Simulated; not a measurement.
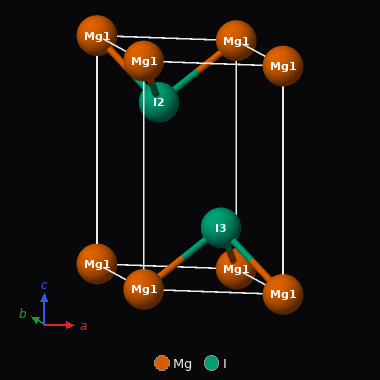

The system is MgI₂ (P-3m1, No. 164; 3 atoms in the cell); the picture shows the reference structure. The energy is mapped over a free internal coordinate and the cell. Coordinates scanned: (1) shift of I2 along [0 0 1] of the conventional cell, Cartesian (0 0 1), its symmetry partners moved as symmetry demands (measured in the relaxed cell); (2) volume per atom at fixed shape. Nothing is relaxed (all other coordinates fixed). The scan uses a 7 × 7 grid. Points are written as (first, second). All energies are given in meV/atom relative to the lowest grid point. These are results of DFT LDA, scalar-relativistic, plane waves, PAW, not measurements. Settings: cutoff 520 eV, k-mesh 6×6×4 in the order of the run's cell vectors, gaussian smearing 0.05 eV, no spin polarisation.

Its coordinates:

```
CELL_PARAMETERS angstrom
4.07748 0.00000 0.00000
-2.03874 3.53120 0.00000
0.00000 0.00000 6.68856
ATOMIC_POSITIONS crystal
Mg 0.00000 0.00000 0.00000
I 0.33333 0.66667 0.75235
I 0.66667 0.33333 0.24765
```

The input of one point:

```yaml
crystal:
  lattice:
    - [4.077475286, 0.0, 0.0]
    - [-2.038737643, 3.5311971809, 0.0]
    - [0.0, 0.0, 6.6885602206]
  atoms:
    - { symbol: Mg, position: [0.0, 0.0, 0.0] }
    - { symbol: I, position: [0.3333333333, 0.6666666667, 0.7523486881] }
    - { symbol: I, position: [0.6666666667, 0.3333333333, 0.2476513119] }
basis:
  ecutwfc: 520.0
kpoints:
  mp_grid: { grid: [6, 6, 4] }
hamiltonian:
  xc: lda
scf:
  occupations: { method: gaussian, width: 0.05 }
output:
  forces: true
  stress: true
  eigenvalues: true
  write_density: true
  write_potential: true
  elf: true
  volumetric_format: npy
```

Range: shift of I2 along [0 0 1] of the conventional cell, Cartesian (0 0 1), its symmetry partners moved as symmetry demands (measured in the relaxed cell) from −0.15 to 0.15 Å; volume per atom at fixed shape from 29.53 to 34.67 Å³.

Q: What will the energy surface look like?

A: The lowest grid point is at (0.00 Å, 32.10 Å³). No other kind of well shows on this grid. The highest grid point, (0.15 Å, 29.53 Å³), lies 124 meV/atom above the lowest. Round the minimum the valley is strongly tilted: raising the first coordinate shifts the best value of volume per atom at fixed shape upwards (coupling k₁₂/√(k₁₁k₂₂) about −0.6). The gap on the k-mesh is 3.3 eV at the lowest point and runs from 2.9 to 3.4 eV over the map.

```tsv
second ↓, first →	−0.15	−0.10	−0.05	0.00	0.05	0.10	0.15
34.67	88	58	35	19	12	13	23
33.81	69	42	21	9	5	11	25
32.96	53	28	11	2	3	13	33
32.10	41	18	5	0	5	20	45
31.25	33	13	3	3	12	33	64
30.39	29	13	7	11	26	52	90
29.53	32	19	17	26	46	79	124
```

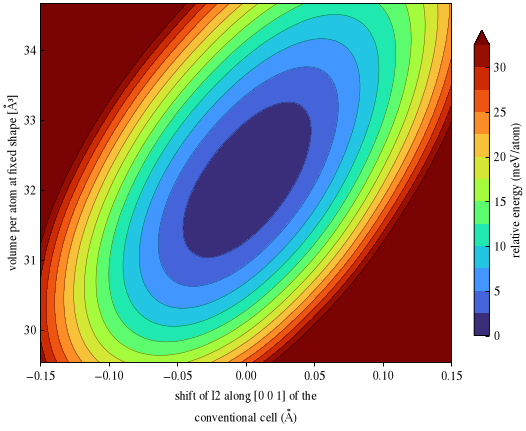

In the figure: filled contours, one colour for all values above the top of the scale. Between grid points the surface is interpolated.

Time for the 49 points that were run: 3.7 min on 1 thread of Arm Neoverse V1 (shared host).
